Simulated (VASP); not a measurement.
## What a change does: single-point calculation on MoSi2

System: MoSi2 (P1, 3 atoms in the cell).
Method of run 1: Kohn-Sham DFT of a periodic cell, PBE, VASP PAW PBE potentials, recommended, no spin polarisation (VASP 6.6.1).

The structure derives from an entry of the Crystallography Open Database. 

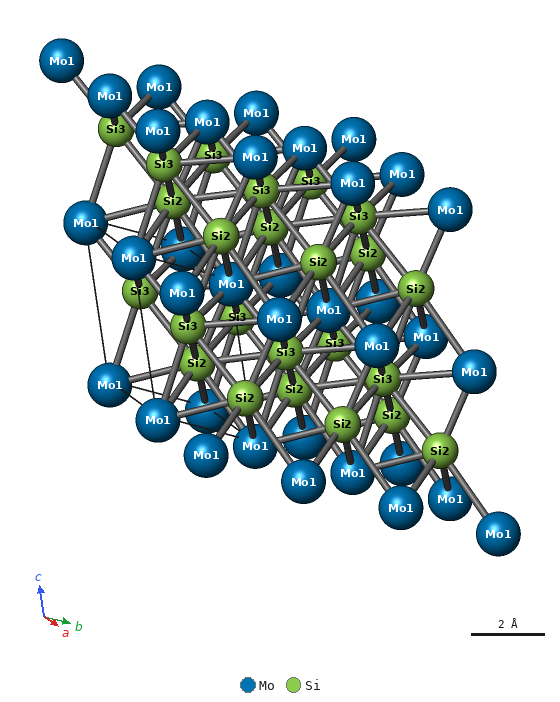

**Figure 1.** The structure (ball-and-stick view of the cell of the calculation, set on other vectors, repeated 2 × 3 × 2, seen slightly off an axis; atoms are numbered from 1 in the order of the input).

**INCAR, run 1**
```
ADDGRID = F ; ALGO = Normal
EDIFF = 1E-8 ; ENCUT = 900
GGA = PE ; ISIF = 2
ISMEAR = 1 ; LASPH = T
LCHARG = F ; LREAL = F
LWAVE = F ; NBANDS = 18
NELM = 100 ; PREC = Accurate
SIGMA = 0.1
```

**KPOINTS, run 1**
```
k-points
0
Gamma
  15 15 15
```

**POSCAR, run 1**
```
Si2Mo
1.0
   -1.6000000000      1.6000000000      3.9305000000
    1.6000000000     -1.6000000000      3.9305000000
    1.6000000000      1.6000000000     -3.9305000000
Mo Si
1 2
Direct
   -0.0128720000      0.0152880000      0.0344780000
    0.6968840000      0.6719970000      0.0123430000
    0.3571860000      0.3365870000      0.0211040000
```

Launched with:
```bash
cat potpaw_PBE.64/Mo_sv/POTCAR potpaw_PBE.64/Si/POTCAR > POTCAR
mpirun -np 1 vasp_std > vasp.out
```

Hardware: 1 thread of Intel Xeon @ 2.90GHz (Ice Lake), 64 GiB of memory available, shared host.

**OSZICAR and lines of OUTCAR (run 1)**
```
N       E                     dE             d eps       ncg     rms          rms(c)
DAV:   1     0.165448129609E+03    0.16545E+03   -0.15409E+04 60768   0.178E+03
DAV:   2    -0.188028049581E+02   -0.18425E+03   -0.18024E+03 69092   0.377E+02
DAV:   3    -0.238220955580E+02   -0.50193E+01   -0.49559E+01 77550   0.520E+01
DAV:   4    -0.238577389796E+02   -0.35643E-01   -0.35575E-01 70698   0.446E+00
DAV:   5    -0.238579737319E+02   -0.23475E-03   -0.23474E-03 72796   0.414E-01    0.219E+01
DAV:   6    -0.230787384269E+02    0.77924E+00   -0.56986E+00 64396   0.156E+01    0.496E+00
DAV:   7    -0.229514508762E+02    0.12729E+00   -0.91945E-01 63498   0.572E+00    0.459E+00
DAV:   8    -0.229156921623E+02    0.35759E-01   -0.10986E-01 66124   0.245E+00    0.542E-01
DAV:   9    -0.229147548999E+02    0.93726E-03   -0.29050E-03 72476   0.447E-01    0.255E-01
DAV:  10    -0.229146758996E+02    0.79000E-04   -0.45702E-04 67658   0.177E-01    0.767E-02
DAV:  11    -0.229146760595E+02   -0.15996E-06   -0.69858E-05 67410   0.652E-02    0.229E-02
DAV:  12    -0.229146753904E+02    0.66913E-06   -0.80475E-06 68216   0.188E-02    0.746E-03
DAV:  13    -0.229146748202E+02    0.57018E-06   -0.19174E-06 66294   0.104E-02    0.946E-04
DAV:  14    -0.229146747768E+02    0.43383E-07   -0.76172E-08 67042   0.213E-03    0.376E-04
DAV:  15    -0.229146747405E+02    0.36333E-07   -0.24509E-09 34812   0.385E-04    0.201E-04
DAV:  16    -0.229146747221E+02    0.18453E-07   -0.36996E-10 33630   0.174E-04    0.269E-05
DAV:  17    -0.229146747217E+02    0.30377E-09   -0.52386E-11 32866   0.687E-05
   1 F= -.22914675E+02 E0= -.22914664E+02  d E =-.312959E-04
[... from OUTCAR:]
  free energy    TOTEN  =       -22.91467472 eV
  energy without entropy =      -22.91464343  energy(sigma->0) =      -22.91466429
 E-fermi :  12.2711     XC(G=0): -12.4133     alpha+bet :-19.6812
  free  energy   TOTEN  =       -22.9146747217 eV
  energy  without entropy=      -22.9146434258  energy(sigma->0) =      -22.91466429
```

The input of run 2 differs as follows (lines with − go, lines with + come):
```diff
-EDIFF = 1E-8 ; ENCUT = 900
+EDIFF = 1E-7 ; ENCUT = 550
-  15 15 15
+  10 10 10
```

What does this change do to the results?

The free energy of run 2 is 0.7 meV per atom higher, which comes mainly from the change of cutoff or grids; a solver setting shouldn't move a converged energy. More plane waves can only lower the energy of a fixed Hamiltonian, so the higher cutoff gives the lower value. The SCF takes 14 iterations against 17. The irreducible k-points go from 1688 to 504. The plane waves at Γ go from 2486.0 to 1203.0. On the same kind of shared host run 2 took about 0.11 times as long.

**OSZICAR and lines of OUTCAR (run 2)**
```
N       E                     dE             d eps       ncg     rms          rms(c)
DAV:   1     0.121328215547E+03    0.12133E+03   -0.11752E+04 18160   0.121E+03
DAV:   2    -0.205213460715E+02   -0.14185E+03   -0.13884E+03 21346   0.306E+02
DAV:   3    -0.238365861766E+02   -0.33152E+01   -0.32804E+01 22814   0.407E+01
DAV:   4    -0.238564279520E+02   -0.19842E-01   -0.19823E-01 21368   0.337E+00
DAV:   5    -0.238565649595E+02   -0.13701E-03   -0.13700E-03 21556   0.302E-01    0.219E+01
DAV:   6    -0.230823140488E+02    0.77425E+00   -0.57560E+00 19228   0.156E+01    0.495E+00
DAV:   7    -0.229499739268E+02    0.13234E+00   -0.94760E-01 18968   0.575E+00    0.462E+00
DAV:   8    -0.229136259894E+02    0.36348E-01   -0.11219E-01 19678   0.246E+00    0.554E-01
DAV:   9    -0.229126689542E+02    0.95704E-03   -0.29245E-03 21730   0.441E-01    0.257E-01
DAV:  10    -0.229125876812E+02    0.81273E-04   -0.45924E-04 20168   0.176E-01    0.767E-02
DAV:  11    -0.229125874377E+02    0.24349E-06   -0.70777E-05 20106   0.652E-02    0.232E-02
DAV:  12    -0.229125867310E+02    0.70666E-06   -0.81418E-06 20378   0.186E-02    0.780E-03
DAV:  13    -0.229125861367E+02    0.59435E-06   -0.20264E-06 19626   0.106E-02    0.972E-04
DAV:  14    -0.229125860932E+02    0.43490E-07   -0.78584E-08 10684   0.214E-03
   1 F= -.22912586E+02 E0= -.22912350E+02  d E =-.708760E-03
[... from OUTCAR:]
  free energy    TOTEN  =       -22.91258609 eV
  energy without entropy =      -22.91187733  energy(sigma->0) =      -22.91234984
 E-fermi :  12.2424     XC(G=0): -12.4133     alpha+bet :-19.6812
  free  energy   TOTEN  =       -22.9125860932 eV
  energy  without entropy=      -22.9118773335  energy(sigma->0) =      -22.91234984
```

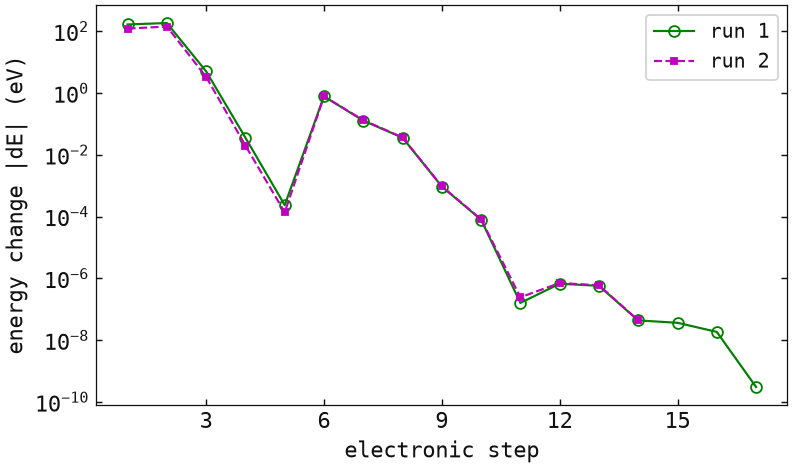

**Figure 2.** Convergence of the two runs: energy change |dE| against the electronic step. Run 1 takes 17 steps in all, and run 2 takes 14.

**The two runs side by side**

```csv
quantity,run 1,run 2
outcome,converged,converged
free energy per atom (eV),−7.6382,−7.6375
gap on the mesh (eV),0.00,0.00
pressure (GPa),6.47,6.44
largest force (eV/Å),2.880,2.873
SCF iterations,17,14
irreducible k-points,1688,504
plane waves at Γ,2486,1203
```

For run 1: The cell is under a pressure of 6.5 GPa at this level, so it is not at its volume of zero pressure. For run 2: The settings depart from the standard set-up of this series, which can bear on the numbers.

Time and hardware: of two timed runs behind this (PBE single point; inputs of 3 atoms), the shorter needed 5.5 min of wall time and the longer 50 min, on one MPI rank of Intel Xeon Platinum 8375C (Ice Lake). The machines were shared with other jobs, which can slow a run.
